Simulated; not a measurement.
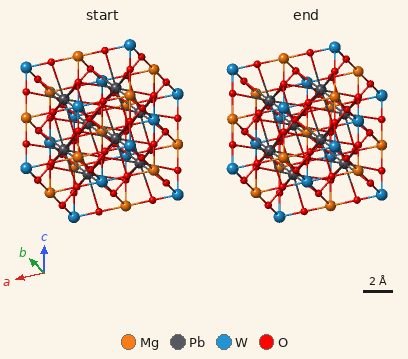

The structure of a crystal of MgPb2WO6 (set up in Fm-3m) (coarse preliminary run) before (left) and after (right) a relaxation, at one scale.

A ball-and-stick model of the conventional cell (4 times the calculation's cell), seen from a free direction. Lengths and directions refer to the drawn axes.

The calculation used DFT PBEsol, scalar-relativistic, plane waves, PAW. (plane-wave cutoff 420 eV; k-point mesh 4 × 4 × 4; occupations gaussian; smearing width 0.1 eV; no spin polarisation; cell and atoms relaxed; force threshold 0.05 eV/Å; at most 80 steps)

### Describe what moved and what it gained.

Over 2 accepted moves (3 points after the start) the energy falls by 0.188 eV per cell of the calculation. Largest force component: 0.74 eV/Å at the start, 0.023 eV/Å at the end. Pressure: −8.55 GPa at the start and −0.48 GPa at the end. The SCF was repeated once at an unchanged geometry on a basis and grid sized afresh for the cell, which shifted the energy by 17.7 meV per cell of the calculation at most. The atoms keep their places relative to the cell (all moves are under 0.005 Å). Cell: a = b = c 8.085 → 7.958 Å (−1.6 %). Volume −4.6 %. Some distances before and after: O–Pb 2.859 → 2.814 Å, O–W 1.954 → 1.920 Å, Mg–O 2.088 → 2.059 Å. The space group stays Fm-3m (No. 225).

Cost: the PBEsol cell relaxation behind this (10 atoms in its input) took 7.7 s of wall time on 2 threads of Arm Neoverse V2, with a peak memory of 0.46 GiB. The command was `dft run input.yaml --threads 2 --pin off --max-ram 5120MiB --backend cpu --events-out ev --progress --plain --runs-dir out`. The host was shared, so the time is rough. The program was a development build.
